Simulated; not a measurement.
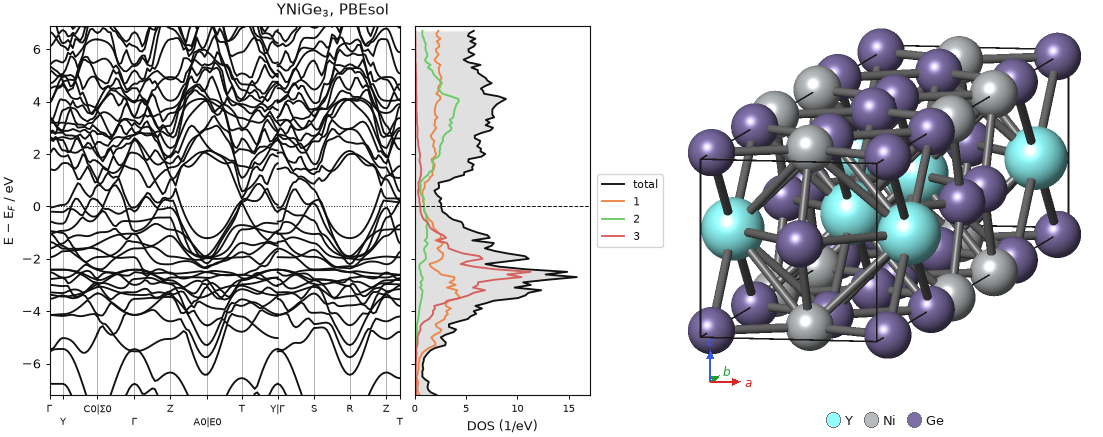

Band structure and density of states, beside the structure. Energies are counted from the Fermi level. The partial curves are projected on Löwdin-orthogonalised atomic shells.

Calculation on YNiGe$_{3}$, space group Cmmm, 10 atoms in the cell.

Level of theory: DFT PBEsol, scalar-relativistic, plane waves, PAW, no spin polarisation, 10×10×10 k mesh, 420 eV cutoff, Gaussian smearing of 0.1 eV.

Assign each number in the legend. The candidates: Ge 4p, Ni 3d, Y 4d.

1 is Ge 4p; 2 is Y 4d; 3 is Ni 3d.

Metal, semiconductor or insulator?

A metal: 3 bands cross the Fermi level along this path.

The run has no spin polarisation, so a magnetic state may lie lower.

A run of the PBEsol single point behind this (10 atoms in its input) took 8.4 min of wall time on 2 threads of Intel Xeon Platinum 8259CL (Skylake/Cascade Lake), with a peak memory of 4.4 GiB. The host was shared, and the program was a development build.
